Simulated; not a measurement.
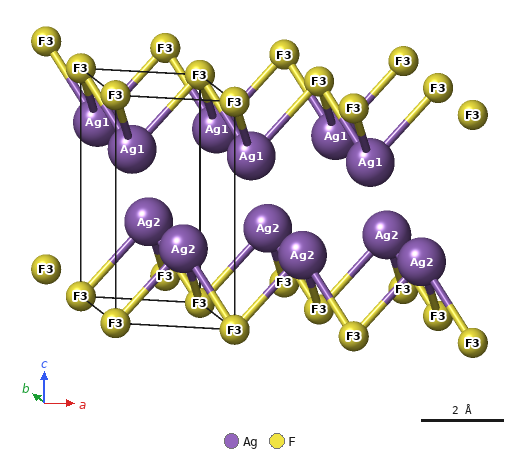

Crystalline Ag₂F (set up in P-3m1), before the relaxation. A ball-and-stick model of the cell of the calculation, repeated 3 × 2 × 1 with one cell outlined, seen slightly off an axis.

Theory: DFT PBE+D3(BJ), scalar-relativistic, plane waves, PAW.

Input
```yaml
crystal:
  lattice:
    - [2.99510121, 0.0, 0.0]
    - [-1.49755061, 2.59383368, 0.0]
    - [0.0, 0.0, 5.7256422]
  atoms:
    - { symbol: Ag, position: [0.33333334, 0.66666669, 0.69340426] }
    - { symbol: Ag, position: [0.66666669, 0.33333334, 0.30659574] }
    - { symbol: F, position: [0.0, 0.0, 0.0] }
basis:
  ecutwfc: 420
kpoints:
  mp_grid: { grid: [18, 18, 8] }
hamiltonian:
  xc: pbe
  dispersion: d3bj
scf:
  occupations: { method: gaussian, width: 0.1 }
output:
  forces: true
  stress: true
  eigenvalues: true
relax:
  adjacent_minimum: "off"
  f_tol: 0.01
  max_steps: 80
  cell: { stress_tol: 0.05 }
```

Run as
```bash
dft run input.yaml --threads 1 --pin off --max-ram 2048MiB --backend cpu --events-out ev --progress --plain --runs-dir out
```

Question: Predict the outcome.

Answer: The largest moves relative to the cell, 0.006 Å, are those of Ag1 and Ag2. Ag1 goes along −c. F stays in place. Cell: a = b 2.995 → 2.980 Å (−0.5 %), c 5.726 → 5.774 Å (+0.9 %). Volume −0.2 %. Near-neighbour distances that change, for instance: Ag1–F3 2.464 → 2.473 Å. The space group stays P-3m1 (No. 164). Over 3 accepted moves (5 points after the start) the energy falls by 0.7 meV per atom. Largest force component: 0.089 eV/Å at the start, 0.00056 eV/Å at the end. Pressure: 0.17 GPa at the start and −0.01 GPa at the end. The SCF was repeated twice at an unchanged geometry on a basis and grid sized afresh for the cell, which shifted the energy by less than 0.05 meV per atom at most. The run took 43 s on 1 thread of Intel(R) Xeon(R) 6975P-C (Granite Rapids) (shared host), peak memory 0.58 GiB.

History of the run:

```
step  E − E(0), meV/atom  largest force component, eV/Å  pressure, GPa  volume, Å³/atom                      note
   0                0.00                         0.0887           0.17           14.827                          
   1               -0.64                         0.0641           0.17           14.785                          
   2               -0.70                         0.0075          -0.01           14.809                          
   3               -0.66                         0.0076          -0.02           14.809  same geometry, new basis
   4               -0.68                         0.0006          -0.01           14.803                          
   5               -0.67                         0.0006          -0.01           14.803  same geometry, new basis
```

After the run, drawn alike:

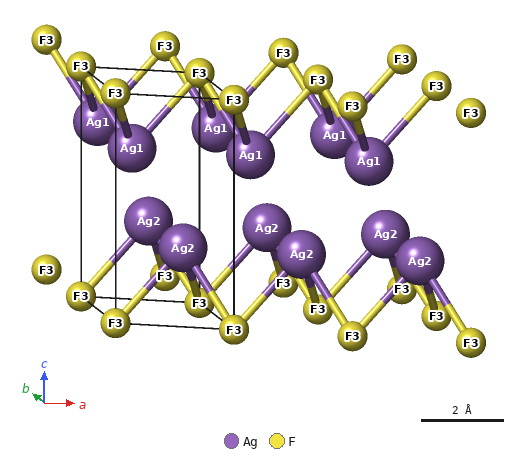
